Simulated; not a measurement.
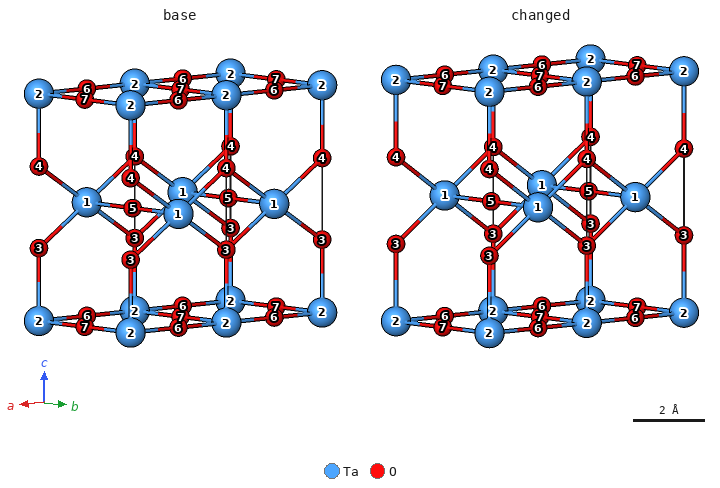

Left: solid Ta2O5 (set up in Pmmm). Right: the same structure after one change, at the same scale. Style: ball-and-stick. Shown: the cell of the calculation, repeated 2 × 1 × 1 with one cell outlined, from a free direction.

The calculation used DFT PBE, scalar-relativistic, plane waves, PAW. Set-up: plane-wave cutoff 420 eV; k-point mesh 10 × 10 × 6; occupations gaussian; smearing width 0.02 eV; no spin polarisation.

What distinguishes the right structure from the left one?

Answer. The volume is changed by +10.0 %. The cell's shape and the atoms are relaxed at that volume.

And its effect?

Answer. It costs 66.5 meV per atom. The pressure goes from 0.0 to −14.5 GPa. The gap on the k-mesh: 0.33 eV before, 0.37 eV after. The volume changes by +10.0 %, with a 3.692 → 3.749 Å (+1.5 %), b 3.884 → 3.962 Å (+2.0 %), c 6.525 → 6.931 Å (+6.2 %). No atom moves by more than 0.005 Å relative to the cell. Some distances before and after: O–Ta 2.090 → 2.218 Å, O–Ta 2.187 → 2.251 Å, O–Ta 1.942 → 1.981 Å, O–Ta 1.846 → 1.874 Å. The space group stays Pmmm (No. 47).

Wall-clock times with 7 atoms in the input: PBE cell relaxation, 44 s; PBE fixed-volume relaxation, 93 s. They ran on 2 threads of Arm Neoverse V2. The times give a sense of scale, and aren't a controlled comparison. The hosts were shared with other jobs. The program was a development build.
